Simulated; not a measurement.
System: VH₂, space group Fm-3m (No. 225).

Input of the run:
```
crystal:
  lattice:
    - [0.0, 2.0548187811, 2.0548187811]
    - [2.0548187811, 0.0, 2.0548187811]
    - [2.0548187811, 2.0548187811, 0.0]
  atoms:
    - { symbol: V, position: [0.0, 0.0, 0.0] }
    - { symbol: H, position: [0.25, 0.25, 0.25] }
    - { symbol: H, position: [0.75, 0.75, 0.75] }
basis:
  ecutwfc: 420
kpoints:
  mp_grid: { grid: [18, 18, 18] }
hamiltonian:
  xc: lda
scf:
  occupations: { method: fermi_dirac, width: 0.15 }
output:
  eigenvalues: true
phonons:
  method: dfpt
  eigenvectors: true
```

Launched with:
```bash
dft run input.yaml --threads 1 --pin off --max-ram 3072MiB --backend cpu --events-out ev --progress --plain --runs-dir out
```

Computed with an electronic-structure code: harmonic phonon frequencies at the zone centre with atoms at rest in the given cell, without the long-range term of polar modes, the three translations left out, imaginary frequencies are negative; plane waves with PAW datasets, Γ-centred k mesh. Level: LDA, no spin polarisation.

| setting | value |
| --- | --- |
| wave cutoff | 420 eV |
| k mesh | 18×18×18 |
| occupations | Fermi–Dirac |
| smearing width | 0.15 eV |
| volume relative to the relaxed cell | 0.98 |
| phonon method | linear response |

What does the calculation give for the zone-centre optical phonon frequencies (the three acoustic modes are left out)?

No frequency is imaginary, so the structure is stable to these displacements (zone-boundary modes weren't tested here). The highest mode lies at 1434.4 cm⁻¹. The optical modes lie at 1263.6 (×3), 1434.4 (×3) cm⁻¹.

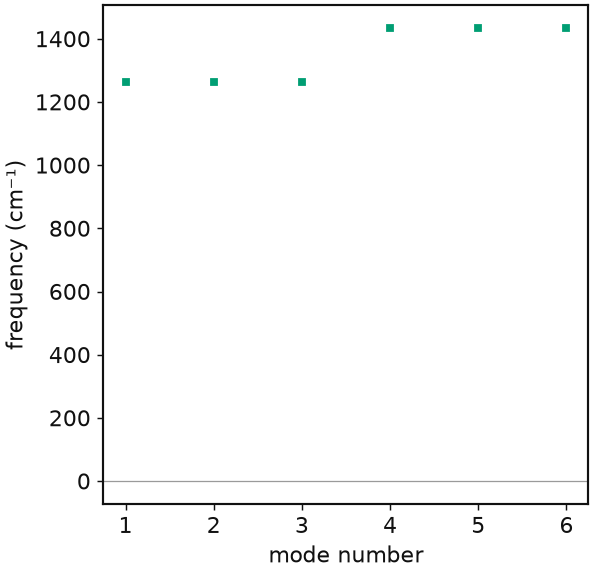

Limits of the calculation: metal sensitive to the k mesh.

Cost: the LDA phonon run behind this took 30 s (wall time) on one thread of Arm Neoverse V1, with a peak memory of 0.59 GiB. The host was shared, and the program was a development build.
